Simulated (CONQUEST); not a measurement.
**Energy of N along an even scaling of the cell**

System: N (8 atoms in the cell).
Method: Kohn-Sham DFT of a periodic cell, PBE, PseudoDojo NC PBE, no spin polarisation (CONQUEST 1.3).

The 7 runs differ only in the geometry, by an even scaling of the cell at fixed fractional positions. The structure derives from a Materials Project entry.

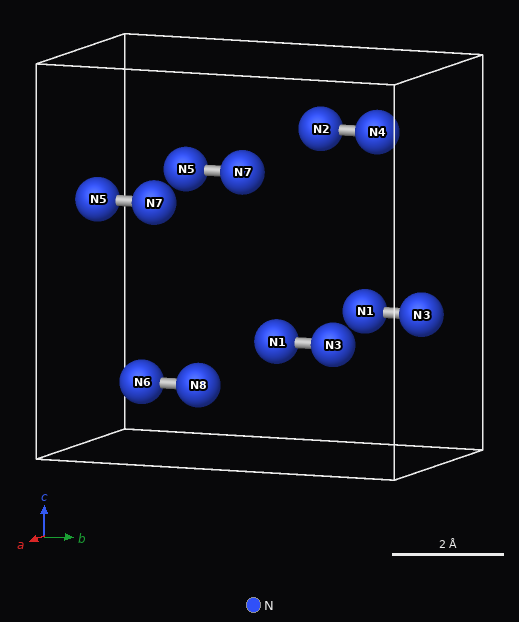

Figure 1. The structure of run 4 (ball-and-stick view of the cell of the calculation, seen slightly off an axis; atoms are numbered from 1 in the order of the input).

**Input of run 4**
```
IO.Title N
IO.Coordinates coords.dat
IO.FractionalAtomicCoords T
IO.Iprint 2
IO.Iprint_init 1
General.NumberOfSpecies 1
General.PseudopotentialType hamann
AtomMove.TypeOfRun static
AtomMove.FullStress T
Grid.PointsAlongX 48
Grid.PointsAlongY 80
Grid.PointsAlongZ 80
DM.SolutionMethod diagon
Diag.MPMesh T
Diag.GammaCentred T
Diag.MPMeshX 7
Diag.MPMeshY 4
Diag.MPMeshZ 4
Diag.kT 0.00183747
minE.SCTolerance 1e-6
SC.MaxIters 100
IO.AtomChargeOutput T
%block ChemicalSpeciesLabel
1 14.010 N
%endblock
```

Command:
```bash
Conquest
```

Lattice vectors (Å) and fractional positions of run 4:
```
   4.167233    0.000000    0.000000
   0.000000    7.006004    0.000000
   0.000000    0.000000    7.217859
N   0.000000  0.671070  0.333333
N   0.500000  0.671070  0.833333
N   0.000000  0.828930  0.333333
N   0.500000  0.828930  0.833333
N   0.000000  0.171070  0.666667
N   0.500000  0.171070  0.166667
N   0.000000  0.328930  0.666667
N   0.500000  0.328930  0.166667
```

Run 3 has the same physical settings and fractional positions; its lattice vectors (Å) are:
```
   4.139264    0.000000    0.000000
   0.000000    6.958982    0.000000
   0.000000    0.000000    7.169415
```

**Results, with one run withheld**

```csv
run,volume per atom (Å³),"free energy per atom, from the lowest run given (meV)",pressure (GPa),gap on the mesh (eV)
1,24.761,58.25,7.40,7.33
2,25.288,36.73,5.71,7.28
3,25.814,?,?,?
4,26.341,9.36,2.71,7.18
5,26.868,2.62,1.41,7.13
6,27.395,0.00,0.21,7.08
7,27.922,1.16,−0.89,7.03
```

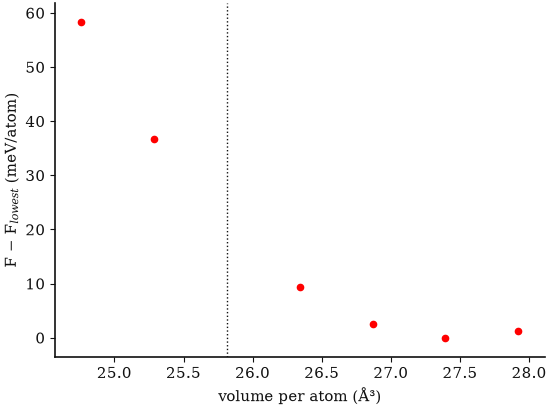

Figure 2. Free energy per atom of the runs given; the dotted line marks run 3.

Fit the runs given and predict run 3.

A cubic polynomial in V^(−2/3) (the Birch–Murnaghan form), fitted to the 6 runs given, misses them by under 0.01 meV per atom. With x = V^(−2/3) − 0.11282 Å⁻², it reads F = 8.5689 + 5672.4 x + 9.261e+05 x² − 1.9896e+06 x³ (meV per atom). At run 3 it gives 20.61 meV per atom, and the run itself gives 20.59. The slope of the fit gives a pressure −dF/dV of 4.14 GPa there, and the run prints 4.14 GPa. The fit has its minimum at 27.490 Å³ per atom, where V d²F/dV² gives 59 GPa. Cell shape and fractional positions are held, so this is the stiffness under even scaling; the relaxed bulk modulus wasn't computed and can be far lower in a crystal of layers, chains or molecules like this one. The gap on the mesh goes, without turning, from 7.33 eV in run 1 to 7.03 eV in run 7; run 3 has 7.23 eV. These are gaps of this functional on this mesh, which can miss the band edges; they aren't the measured gap.

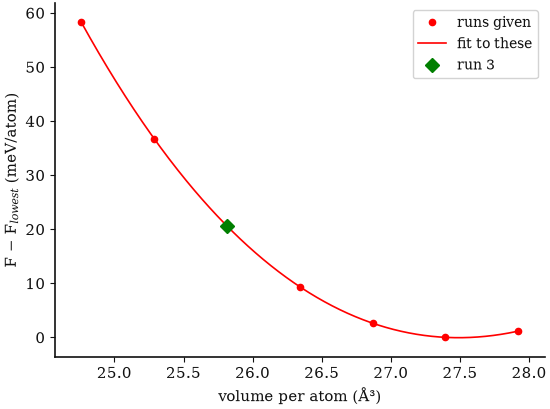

Figure 3. The fit and the withheld run.

**Some lines of the output (run 3)**
```
[...]
      Using Fermi-Dirac smearing
          DFT Total Energy                 :       -82.860168974503722 Ha
          DFT Total Energy                 :       -82.885495192658027 Ha
          DFT Total Energy                 :       -82.886610700349664 Ha
          DFT Total Energy                 :       -82.886698542557085 Ha
          DFT Total Energy                 :       -82.886699570472103 Ha
          DFT Total Energy                 :       -82.886699579288248 Ha
          DFT Total Energy                 :       -82.886699617265251 Ha
      |* DFT total energy        =       -82.886699617265251 Ha
    force: Average pressure:      4.14294267 GPa
```

Notes: With a small basis of atomic orbitals these values can differ much from converged plane-wave results.

Timing: 7 timed runs behind this (PBE equation of state) took 30 to 34 s of wall time each (median 32 s), on one thread of Intel Xeon Platinum 8488C (Sapphire Rapids). The hosts were shared with other jobs, which can slow a run.
